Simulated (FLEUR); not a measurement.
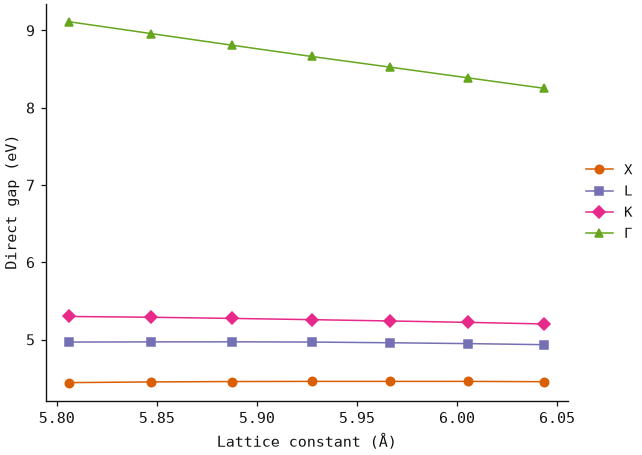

Direct gap at each named k point.

System: fluorite-type PbF$_{2}$, space group Fm-3m, 3 atoms in the primitive cell. The cell is scaled uniformly. Method: PBEsol, all-electron, no spin polarisation, no spin-orbit coupling, 8×8×8 k mesh (FLEUR).

### How does each gap move from a = 5.806 Å to a = 6.044 Å?

X stays within 0.02 eV, L falls by 0.04 eV, K falls by 0.10 eV and Γ falls by 0.86 eV.

### What are the deformation potentials dE/d ln V?

Straight lines against ln V have slopes of +0.1 eV at X, −0.3 eV at L, −0.8 eV at K and −7.2 eV at Γ.

The values:
| cell | X (eV) | L (eV) | K (eV) | Γ (eV) |
| --- | --- | --- | --- | --- |
| a = 5.806 Å | 4.44 | 4.97 | 5.30 | 9.11 |
| a = 5.847 Å | 4.45 | 4.97 | 5.29 | 8.96 |
| a = 5.888 Å | 4.46 | 4.97 | 5.27 | 8.81 |
| a = 5.927 Å | 4.46 | 4.97 | 5.26 | 8.66 |
| a = 5.967 Å | 4.46 | 4.96 | 5.24 | 8.53 |
| a = 6.005 Å | 4.46 | 4.95 | 5.22 | 8.39 |
| a = 6.044 Å | 4.45 | 4.93 | 5.20 | 8.25 |

The smallest gap over all k points computed is 4.28, 4.29, 4.30, 4.31, 4.31, 4.31 and 4.30 eV in turn; it lies up to 0.16 eV under the lowest value plotted. Spin-orbit coupling is left out, which matters for Pb.

Wall times with 3 atoms in the input: PBEsol equation of state (6 runs), 35 to 39 s each; PBEsol single point, 57 s. They ran on 4 MPI ranks of AMD EPYC 7R43 (Zen 3). Launch command: `inpgen -f crystal.txt -profile fastHighL; mpirun -n 4 fleur_MPI -pe_per_kpt 1`. Each time covers all that its run computed. The hosts were shared with other jobs, which can slow a run.
